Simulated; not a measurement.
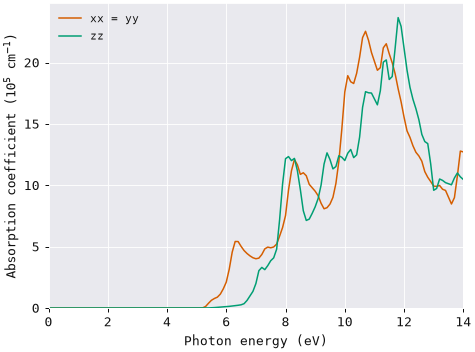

Optical absorption coefficient from interband transitions, 10×10×8 mesh, 0.1 eV broadening.

Calculation on YOF, space group P4/nmm, 6 atoms in the cell; a = 3.77 Å, b = 3.77 Å, c = 5.35 Å, α = 90.00°, β = 90.00°, γ = 90.00°.

DFT LDA, scalar-relativistic, plane waves, PAW, no spin polarisation, 6×6×4 k mesh.

Q: Where does absorption set in?

A: The smallest direct gap is 5.31 eV; the absorption coefficient reaches a twentieth of its peak at about 5.9 eV.

Q: Does it absorb visible light at this level?

A: It doesn't absorb visible light: direct transitions start above 3.2 eV, in the ultraviolet.

Q: Where are the main peaks of the absorption coefficient?

A: The most prominent peaks of the absorption coefficient (xx = yy) lie at 8.3 eV (12) and 10.7 eV (23), heights in 10⁵ cm⁻¹. For zz they lie at 8.1 eV (12) and 11.8 eV (24).

Q: What does the number of distinct curves say about the crystal?

A: Two diagonal components agree and the third differs: the response is uniaxial.

Independent particles: no excitons or local fields.

The run behind this (6 atoms in its input, 3 SCF iterations) took 38 s of wall time on 2 threads of Intel Xeon Platinum 8488C (Sapphire Rapids), with a peak memory of 1.6 GiB. The host was shared, so the time is rough. The program was a development build.
